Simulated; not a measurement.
Given this structure:

```
Ti Sn
1.0
     5.67110    0.00000    0.00000
     0.00000   10.38960    0.00000
     0.00000    0.00000    4.68904
Ti Sn
12 4
Direct
  0.50000 0.32086 0.25000
  0.00000 0.17914 0.75000
  0.24164 0.07295 0.25000
  0.74164 0.42705 0.75000
  0.25836 0.42705 0.75000
  0.75836 0.07295 0.25000
  0.00000 0.82086 0.25000
  0.50000 0.67914 0.75000
  0.74164 0.57295 0.25000
  0.24164 0.92705 0.75000
  0.75836 0.92705 0.75000
  0.25836 0.57295 0.25000
  0.00000 0.33244 0.25000
  0.50000 0.16756 0.75000
  0.50000 0.83244 0.25000
  0.00000 0.66756 0.75000
```

**Say what kind of structure these coordinates give.**

The formula is Ti3Sn. Space group: Cmcm (No. 63). Lattice: base-centred orthorhombic. Cell content 12 Ti, 4 Sn; Z = 4. Ti is linked to eight Ti and four Sn (2.74 to 2.96 Å to Ti, 2.83 to 3.02 Å to Sn). Each Sn atom is coordinated by twelve Ti in a distorted anticuboctahedral arrangement at 2.83 to 3.02 Å. The bonds build a three-dimensional framework.

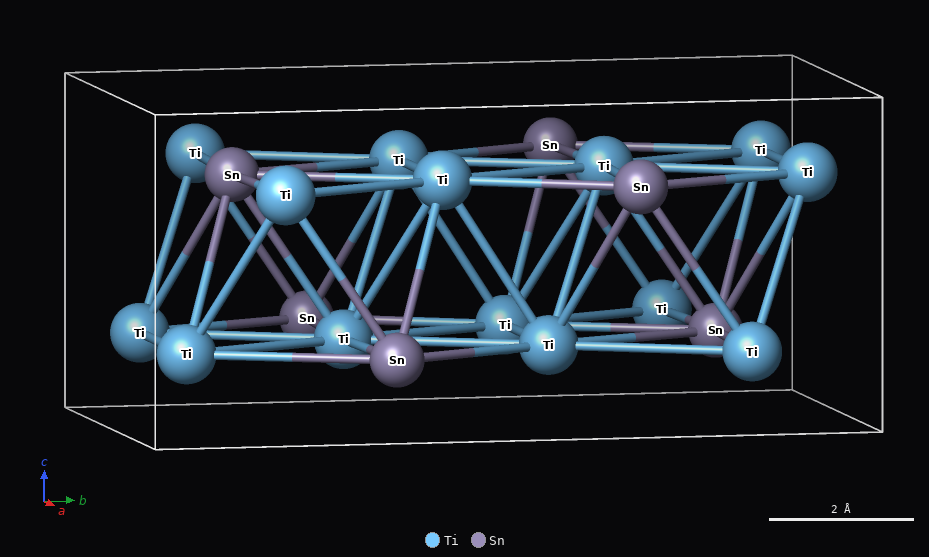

Structure drawing (ball-and-stick), viewed slightly off an axis. The outline marks the conventional unit cell. Colours: titanium blue, tin purple.

The structure comes from a structure listed in the Materials Project. It was relaxed at fixed volume with DFT r2SCAN, scalar-relativistic, plane waves, PAW.

At this level of theory the run's own cell isn't at rest (compressed, at 4 GPa), so its distances can differ from those at equilibrium, the more so the softer the solid.

The r2SCAN fixed-volume relaxation behind this (8 atoms in its input) took 7.2 min of wall time on 2 threads of Intel Xeon at 2.5 GHz (Skylake/Cascade Lake), with a peak memory of 1.3 GiB. Launch command: `dft run input.yaml --threads 2 --pin off --max-ram 5120MiB --backend cpu --events-out ev --progress --plain --runs-dir out`. The host was shared, so the time is rough. The program was a development build.
